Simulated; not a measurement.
Single-point calculation of Si$_{31}$O (charge +1) (part 2 of 2)

The same run, continued: Si$_{31}$O (defect cell, 32 atoms in the cell, total charge +1); DFT PBE, scalar-relativistic, plane waves, PAW, spin-polarised; cutoff 420 eV, 3×3×1 k-mesh, Gaussian smearing of 0.05 eV, collinear spins. The structure derives from an entry of the Crystallography Open Database.

### Output, continued
```
Per-site moments (μB) at R_I (Å): [(-5.1806164366867e-7, 0.7014985144349388), (-2.6276581556667583e-6, 0.9531464874073311), (-1.7543703454646206e-6, 0.9532260525327112), (-1.754156638429499e-6, 0.9532159273036552), (-1.413364375732875e-6, 0.9616801530126934), (-1.970395545564097e-6, 0.963375627756533), (-2.110227043030497e-6, 0.9627014240807863), (-2.111725362118441e-6, 0.9627270747428373), (-2.950625395823349e-7, 0.9635552327352208), (-9.711794536979666e-7, 0.9617763644610144), (-1.5378699827787465e-6, 0.96121264847249), (-1.5403921454303305e-6, 0.9612559362143047), (-3.138961713567315e-7, 0.7014985144349388), (-1.7024044946784429e-6, 0.9562277334090002), (-1.878267564745925e-6, 0.9606020187690556), (-1.880107746289061e-6, 0.9606045500708765), (-1.3626384391306742e-7, 0.9531464874073311), (-1.3089510786929064e-7, 0.9532052855793746), (-1.0514382174945207e-6, 0.9565513225724925), (-1.2983767447341014e-7, 0.7050212160625702), (-1.598331078706682e-6, 0.9616801530126934), (-2.215014515758831e-6, 0.963375627756533), (-1.6903297062593356e-6, 0.9627014240807863), (-1.6933249902445314e-6, 0.9627270747428373), (-1.6999632001451653e-6, 0.9577711639281805), (-1.6981102653787895e-6, 0.9577537825501408), (-2.1581913413530583e-6, 0.9638928644514008), (-2.405471727037719e-6, 0.9643901965987031), (-2.2466744724368515e-6, 0.9606020187690556), (-2.0998054473128497e-6, 0.9640208384612557), (-1.6924415786466355e-6, 0.9622177697914046), (-1.692042290452744e-6, 0.9622084904666312)]
Free energy (F): -20281.950878 eV
Harris-Foulkes:  -20281.950878 eV  (|F-HF|=3.35e-10)
Internal energy: -20281.932502 eV  (E = F + TS)
E sigma→0 (E₀):  -20281.941690 eV
Entropy (-TS):   -0.018376 eV (-0.574 meV/atom)
Fermi energy:    5.762267 eV
--- Per-component energies (eV) ---
  E_band       = 98.037690
  E_kinetic    = 1418.230730
  E_local      = -1485.267148  (includes V_loc(G=0)·N_el)
  E_nonlocal   = 849.657553
  E_hartree    = 479.608914
  E_xc         = -1775.624991
  E_vxc        = -1531.514251  (∫ρ·V_xc dr)
  E_paw        = -16054.049480  (= ΣΔE_a)
  E_vpaw       = -112.289931  (= ΣTr[D̂ρ^β])
  E_aug_tail   = 0.002650  (compensation charges beyond the density's cutoff)
  E_ewald      = -3714.490731
  E_smearing   = -0.018376  (= −TS)
  E_closure    = -0.000000  (closes the sum)
  E_deformation_potential = 12.459847  (in the stress; not in F)
  Σ components = -20281.950878   (vs F -20281.950878, Δ=0.00e0)
--- Forces (eV/Å), atoms counted from 1 ---
  atom   1  O     -0.02124509    -0.01189378     0.13748140
  atom   2  Si    -0.04660507    -0.02631191     0.06441143
  atom   3  Si    -0.06979255    -0.03827898     0.04700145
  atom   4  Si    -0.06804771    -0.04100473     0.04674815
  atom   5  Si    -0.04563695    -0.02703784     0.19072765
  atom   6  Si    -0.05804205    -0.03298670     0.18013741
  atom   7  Si    -0.01549869     0.01190325     0.21135537
  atom   8  Si     0.00289090    -0.01944825     0.21264842
  atom   9  Si     0.03511190     0.02030232    -0.08560299
  atom  10  Si     0.06293707     0.03549787    -0.13258305
  atom  11  Si     0.02108068    -0.03681377    -0.15778518
  atom  12  Si    -0.02195470     0.03676851    -0.15868953
  atom  13  Si     0.03499784     0.02034713    -0.30707339
  atom  14  Si     0.03232771     0.01868526    -0.18139227
  atom  15  Si     0.04896383     0.03124033    -0.16624451
  atom  16  Si     0.05198920     0.02675335    -0.16559929
  atom  17  Si     0.04075235    -0.02878349    -0.03445455
  atom  18  Si    -0.00322367     0.04820615    -0.03300486
  atom  19  Si     0.05352815     0.03064937    -0.08513991
  atom  20  Si     0.08838105     0.05202056    -0.03937575
  atom  21  Si    -0.00398379    -0.00118161    -0.25815478
  atom  22  Si     0.03887382     0.02165473    -0.25647955
  atom  23  Si     0.04068814    -0.00163236    -0.20195855
  atom  24  Si     0.01818213     0.03532937    -0.20361596
  atom  25  Si    -0.04786583    -0.05370471     0.10227210
  atom  26  Si    -0.07198114    -0.01439695     0.10220950
  atom  27  Si    -0.01083657    -0.00550476     0.16735379
  atom  28  Si     0.03494893     0.01870921     0.12797522
  atom  29  Si    -0.01915057    -0.01098689     0.19304928
  atom  30  Si    -0.04074552    -0.02378123     0.22034106
  atom  31  Si    -0.02395301    -0.02859835     0.23067377
  atom  32  Si    -0.03709817    -0.00572545     0.23274285
  max |Σ_I F_I| component: 2.52e-5 eV/Å
--- Band table (eV; the first three rows and the last of 10) ---
  k-point 0 ↑: bands = ["-14.0463", "-5.8466", "-5.1996", "-5.0316", "-3.9360", "-3.7029", "-3.6006", "-3.4151", "-3.2872", "-3.2270", "-3.0511", "-2.9661", "-2.8982", "-2.5392", "-2.3096", "-1.8091", "-1.7889", "-1.7568", "-1.4067", "-1.3856", "-1.2115", "-0.9998", "-0.9937", "-0.6294", "-0.5355", "-0.3234", "-0.2963", "-0.0977", "0.5096", "0.7806", "1.3412", "1.6876", "1.8502", "1.9440", "2.0905", "2.1002", "2.4219", "2.9069", "2.9520", "2.9842", "3.4184", "3.5429", "3.5454", "3.7824", "3.8870", "3.9543", "3.9978", "4.0257", "4.0954", "4.2117", "4.2991", "4.4639", "4.5811", "4.6982", "4.7475", "4.8464", "4.9559", "5.1885", "5.2697", "5.4094", "5.5031", "5.5688", "5.6171", "6.1097", "6.1516", "6.8036", "6.8872", "6.9152", "7.0591", "7.0853", "7.2214", "7.3606", "7.5440", "7.6020", "7.6138", "7.7549", "7.7656", "7.9016", "8.0183", "8.1244", "8.1525", "8.2671", "8.5781", "8.7362", "8.7574", "8.8618", "8.9986", "9.0752", "9.2432", "9.3195", "9.4895", "9.6198", "9.6349", "9.7663", "9.7852", "9.9836", "9.9994"]
  k-point 1 ↑: bands = ["-14.0462", "-5.5448", "-4.9292", "-4.7872", "-4.5031", "-4.0576", "-3.8914", "-3.8178", "-3.6006", "-3.4430", "-3.2949", "-3.0941", "-3.0002", "-2.6827", "-2.2192", "-1.9372", "-1.6333", "-1.5099", "-1.2812", "-0.9671", "-0.8391", "-0.5907", "-0.4856", "-0.2311", "0.0173", "0.2636", "0.4871", "0.6779", "0.9894", "1.1807", "1.4494", "1.6204", "1.7657", "1.9352", "2.0486", "2.1263", "2.2394", "2.5515", "2.6026", "2.7444", "2.8014", "3.0100", "3.1492", "3.2099", "3.4551", "3.5058", "3.5897", "3.6622", "3.7187", "3.8106", "3.8733", "3.9742", "4.0599", "4.1085", "4.2352", "4.3154", "4.4559", "4.5275", "4.6918", "4.8053", "5.0077", "5.0694", "5.3005", "5.5329", "5.7537", "7.0679", "7.3837", "7.4950", "7.6570", "7.8302", "7.8447", "7.9892", "8.1090", "8.2827", "8.3365", "8.4476", "8.5743", "8.7294", "8.8280", "8.9640", "9.0538", "9.1087", "9.2781", "9.3444", "9.3930", "9.4682", "9.5783", "9.5870", "9.6698", "9.7425", "9.8321", "9.9573", "9.9939", "10.0611", "10.1047", "10.2182", "10.2976"]
  k-point 2 ↑: bands = ["-14.0462", "-5.5402", "-4.9039", "-4.7965", "-4.5701", "-4.0488", "-3.9028", "-3.7493", "-3.6465", "-3.4505", "-3.2123", "-3.1376", "-2.9298", "-2.6289", "-2.3842", "-2.0749", "-1.5743", "-1.3789", "-1.3056", "-1.0544", "-0.6679", "-0.5674", "-0.5396", "-0.1431", "0.0033", "0.3136", "0.4377", "0.7617", "0.8626", "1.2003", "1.5307", "1.5646", "1.6298", "1.8492", "2.0571", "2.0697", "2.2931", "2.5023", "2.5216", "2.6695", "2.8282", "2.9962", "3.2292", "3.2396", "3.3633", "3.5308", "3.6398", "3.6441", "3.8030", "3.8229", "3.9075", "3.9893", "4.1286", "4.1481", "4.2754", "4.3046", "4.4281", "4.5623", "4.6454", "4.8225", "5.0455", "5.1011", "5.2377", "5.4660", "5.7571", "7.0924", "7.3873", "7.3950", "7.6714", "7.7651", "7.8887", "8.0934", "8.2426", "8.3393", "8.3719", "8.4616", "8.5488", "8.8033", "8.8788", "9.0304", "9.0474", "9.1586", "9.2427", "9.2723", "9.3882", "9.4583", "9.5080", "9.5299", "9.7031", "9.8306", "9.8650", "9.9753", "10.0023", "10.0690", "10.0953", "10.1165", "10.3127"]
  k-point 4 ↓: bands = ["-14.0462", "-5.5448", "-4.9292", "-4.7872", "-4.5032", "-4.0577", "-3.8915", "-3.8176", "-3.6005", "-3.4429", "-3.2950", "-3.0942", "-3.0001", "-2.6827", "-2.2192", "-1.9372", "-1.6332", "-1.5099", "-1.2811", "-0.9671", "-0.8394", "-0.5907", "-0.4857", "-0.2309", "0.0174", "0.2637", "0.4870", "0.6778", "0.9896", "1.1806", "1.4496", "1.6205", "1.7655", "1.9352", "2.0485", "2.1263", "2.2390", "2.5515", "2.6024", "2.7444", "2.8015", "3.0099", "3.1492", "3.2098", "3.4551", "3.5057", "3.5897", "3.6624", "3.7190", "3.8107", "3.8733", "3.9743", "4.0598", "4.1085", "4.2352", "4.3154", "4.4563", "4.5276", "4.6916", "4.8053", "5.0078", "5.0694", "5.3005", "5.5328", "5.7536", "7.0678", "7.3837", "7.4948", "7.6569", "7.8301", "7.8443", "7.9891", "8.1089", "8.2828", "8.3366", "8.4475", "8.5742", "8.7296", "8.8279", "8.9640", "9.0539", "9.1087", "9.2781", "9.3446", "9.3930", "9.4683", "9.5783", "9.5868", "9.6697", "9.7427", "9.8321", "9.9573", "9.9940", "10.0612", "10.1047", "10.2183", "10.2977"]
--- Löwdin populations: 32 sites ---
  site symbol       q [e]    m [muB]
     0      O      6.7171    -0.0000
     1     Si      3.9199    -0.0000
     2     Si      3.9569    -0.0000
     3     Si      3.9569    -0.0000
     4     Si      3.9289    -0.0000
     5     Si      3.9296    -0.0000
     6     Si      3.9254    -0.0000
     7     Si      3.9254    -0.0000
     8     Si      3.9318    -0.0000
     9     Si      3.9290    -0.0000
    10     Si      3.9247    -0.0000
    11     Si      3.9247    -0.0000
    12     Si      3.3962    -0.0000
    13     Si      3.9204    -0.0000
    14     Si      3.9227    -0.0000
    15     Si      3.9227    -0.0000
    16     Si      3.9446     0.0000
    17     Si      3.9446     0.0000
    18     Si      3.9105    -0.0000
    19     Si      3.4145    -0.0000
    20     Si      3.9211    -0.0000
    21     Si      3.9355    -0.0000
    22     Si      3.9294    -0.0000
    23     Si      3.9294    -0.0000
    24     Si      3.9244    -0.0000
    25     Si      3.9244    -0.0000
    26     Si      3.9253    -0.0000
    27     Si      3.9541    -0.0000
    28     Si      3.9602    -0.0000
    29     Si      3.9358    -0.0000
    30     Si      3.9776    -0.0000
    31     Si      3.9776    -0.0000
  spilling = 0.010533 (of n_electrons = 129.000000)
--- Bader charges: 32 sites ---
  site symbol  charge [e]  shift [e]    m [muB]
     0      O     -1.6271     0.0054     0.0000
     1     Si      0.0045     0.0002     0.0000
     2     Si      0.1032     0.0099     0.0000
     3     Si      0.1032     0.0099     0.0000
     4     Si      0.0488     0.0034     0.0000
     5     Si      0.0306     0.0000     0.0000
     6     Si      0.0384     0.0005     0.0000
     7     Si      0.0383     0.0005     0.0000
     8     Si      0.0646     0.0039     0.0000
     9     Si      0.0316     0.0006     0.0000
    10     Si      0.0446     0.0011     0.0000
    11     Si      0.0444     0.0011     0.0000
    12     Si      0.8965     0.0006     0.0000
    13     Si      0.0646     0.0024     0.0000
    14     Si      0.0414     0.0009     0.0000
    15     Si      0.0415     0.0009     0.0000
    16     Si     -0.1483     0.0203     0.0000
    17     Si     -0.1484     0.0203     0.0000
    18     Si      0.0842     0.0055     0.0000
    19     Si      0.8229     0.0052     0.0000
    20     Si      0.0227     0.0027     0.0000
    21     Si      0.0053     0.0031     0.0000
    22     Si      0.0285     0.0004     0.0000
    23     Si      0.0284     0.0004     0.0000
    24     Si      0.0797     0.0050     0.0000
    25     Si      0.0799     0.0050     0.0000
    26     Si      0.0301     0.0017     0.0000
    27     Si      0.0698     0.0048     0.0000
    28     Si      0.0376     0.0034     0.0000
    29     Si      0.0079     0.0029     0.0000
    30     Si      0.0153     0.0019     0.0000
    31     Si      0.0153     0.0019     0.0000
  estimated error of the sums over rays = 6.9e-4 e
```

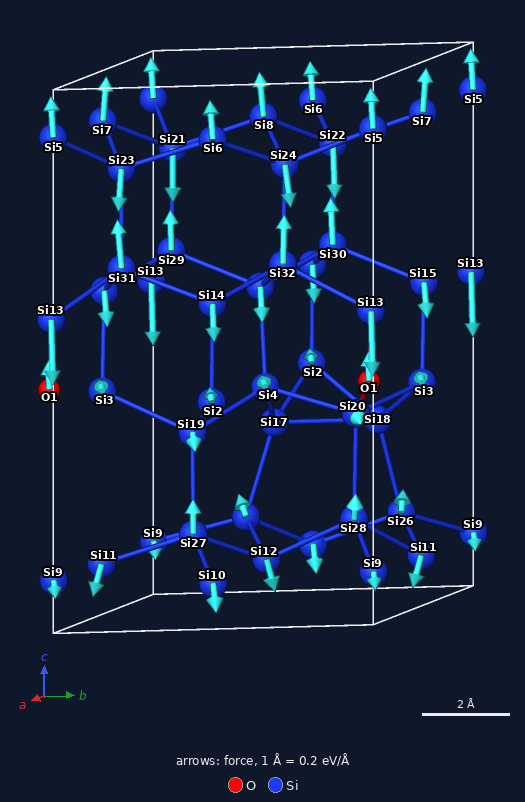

**Figure 1.** Forces on the atoms as teal arrows (ball-and-stick view of the cell of the calculation, seen slightly off an axis; atoms are numbered from 1 in the order of the input). The largest act on Si13 (0.31 eV/Å); Si21, Si22 (0.26 eV/Å); Si32 (0.24 eV/Å); Si31 (0.23 eV/Å), among others. 

### Key numbers

| quantity | value |
| --- | --- |
| outcome | converged |
| electrons treated | 129 |
| free energy | −20281.9509 eV |
| Fermi energy | 5.762 eV |
| gap on the k-point mesh | none (metallic) |
| net moment of the cell | 0.00 μB |
| integrated absolute moment | 0.00 μB |
| largest force (length of the vector) | 0.310 eV/Å |
| wall time | 2.5 min (CPU time 10 min) |
| peak memory | 1.7 GiB |

### Remarks

The program warns: starting moments were lost or changed. The cell is charged and computed with a neutralising background, so its energy and pressure depend on the cell and aren't those of a real crystal. The k-point mesh may be coarse for a cell of this size, so the results may not be converged.

Hardware: 4 threads of Arm Neoverse V2. The host was shared, and the program was a development build.
